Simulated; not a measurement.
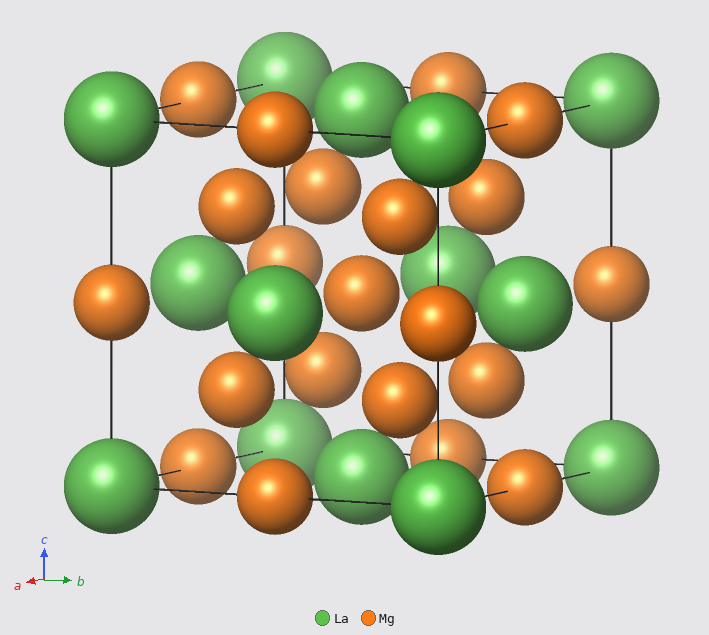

The figure gives a spheres-only picture of the atoms, viewed from a general direction. The conventional unit cell is outlined; an atom on or near a face, edge or corner is repeated at each equivalent position. Cell: a = 7.493 Å, b = 7.493 Å, c = 7.493 Å, α = 90.00°, β = 90.00°, γ = 90.00°.

- Its composition is LaMg3.
- It takes space group Fm-3m (No. 225) on a face-centred cubic lattice.
- The prototype is D0₃ (BiF₃ or Fe₃Al type).
- Atoms per cell: 16 (4 La, 12 Mg).
- La bonds to eight Mg in a cubic arrangement at about 3.2 Å. Mg takes two kinds of site: 4b with eight Mg in a cubic arrangement at about 3.2 Å; 8c with four La and four Mg in a cubic arrangement (about 3.2 Å to La, 3.2 Å to Mg).

Origin of the cell: a structure as deposited in the Crystallography Open Database. Earlier steps of the study may have refined or changed the cell and positions. It was run through an electronic-structure code as a DFT input.

The run behind this (4 atoms in its input) took 17 s (wall time) on one thread (processor not recorded). The program was a development build.
